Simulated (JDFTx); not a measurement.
# A series of single points on HfN

System: HfN (Fm-3m, 2 atoms in the cell).
Method: Kohn-Sham DFT of a periodic cell, LDA, PseudoDojo-SR-LDA-0.4.1-standard, no spin polarisation (JDFTx 1.7.0 (patched build)).

The 7 runs differ only in the geometry, by an even scaling of the cell at fixed fractional positions. The structure derives from an entry of the Crystallography Open Database.

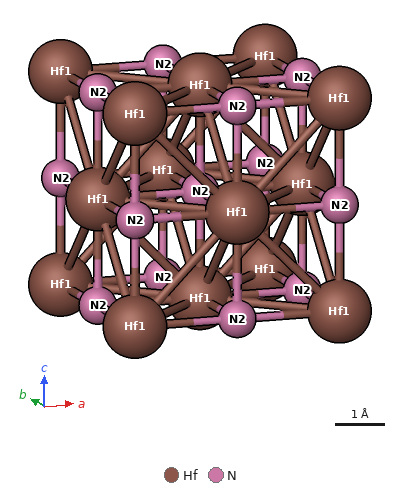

Figure 1. The structure of run 4 (ball-and-stick view of the cell 4 times as large as that of the calculation, set on its symmetry axes, seen slightly off an axis; atoms are numbered from 1 in the order of the input). An atom can appear more than once, as a periodic image.

## Input of run 4
```
lattice Face-Centered Cubic 8.5264442743
coords-type Lattice
ion Hf     0.0000000000     0.0000000000     0.0000000000 1
ion N      0.5000000000     0.5000000000     0.5000000000 1

ion-species pseudo/Hf.upf
ion-species pseudo/N.upf
elec-cutoff 42 336
elec-ex-corr lda-PW
kpoint-folding 10 10 10
elec-smearing Fermi 0.0018374661
elec-n-bands 14
electronic-SCF nIterations 100 energyDiffThreshold 1e-09
electronic-minimize nIterations 30 energyDiffThreshold 1e-7
forces-output-coords Cartesian

dump-name run.$VAR
dump End Ecomponents EigStats BandEigs Kpoints Forces Stress
```

Command:
```bash
jdftx -c 1 -i HfN.in -o HfN.out
```

Lattice vectors (Å) and fractional positions of run 4:
```
   0.000000    2.256000    2.256000
   2.256000    0.000000    2.256000
   2.256000    2.256000    0.000000
Hf  0.000000  0.000000  0.000000
N   0.500000  0.500000  0.500000
```

Run 5 has the same physical settings and fractional positions; its lattice vectors (Å) are:
```
   0.000000    2.270941    2.270941
   2.270941    0.000000    2.270941
   2.270941    2.270941    0.000000
```

## Results, with one run withheld

```csv
run,volume per atom (Å³),"free energy per atom, from the lowest run given (meV)",pressure (GPa)
1,10.793,3.52,5.88
2,11.023,0.00,−0.87
3,11.252,5.65,−6.92
4,11.482,19.51,−12.34
5,11.712,?,?
6,11.941,68.49,−21.52
7,12.171,102.14,−25.40
```

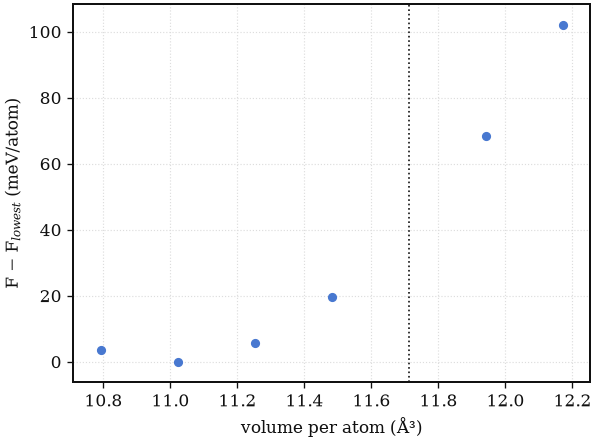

Figure 2. Free energy per atom of the runs given; the dotted line marks run 5.

Fit the runs given and predict run 5.

A cubic polynomial in V^(−2/3) (the Birch–Murnaghan form), fitted to the 6 runs given, misses them by at most 0.02 meV per atom. With x = V^(−2/3) − 0.19712 Å⁻², it reads F = 15.457 − 6011.8 x + 5.7802e+05 x² + 5.9961e+05 x³ (meV per atom). At run 5 it gives 40.78 meV per atom, and the run itself gives 40.71. The slope of the fit gives a pressure −dF/dV of −17.18 GPa there, and the run prints −17.18 GPa. The fit has its minimum at 10.992 Å³ per atom, where V d²F/dV² gives 311 GPa: the bulk modulus at this level, since symmetry fixes the shape and the positions.

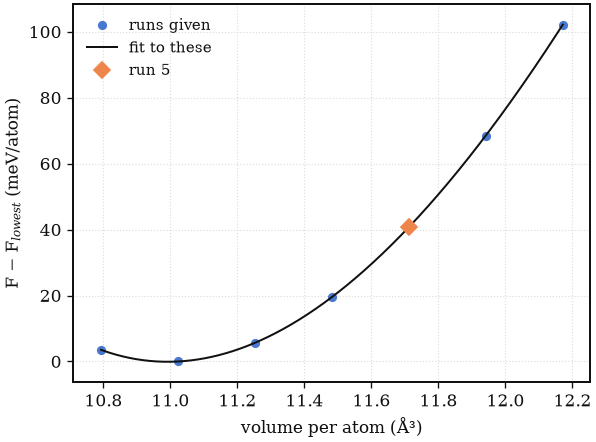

Figure 3. The fit and the withheld run.

## Some lines of the output (run 5)
```
[...]
unit cell volume = 158.068
     Etot =      -60.4129337572829002
        F =      -60.4131729060954115
	HOMO-LUMO gap: +0.001949
	Optical gap  : +0.049019 at state 6 ( [ +0.000000 +0.100000 +0.100000 ] spin 0 )
```

Notes: Spin–orbit coupling is left out, which matters for Hf. The cell holds an odd number of electrons but the run has no spin polarisation.

Cost: 7 timed runs behind this (LDA equation of state; inputs of 2 atoms) took 45 to 51 s of wall time each (median 48 s), on one thread of AMD EPYC 7R43 (Zen 3). The hosts were shared with other jobs, which can slow a run.
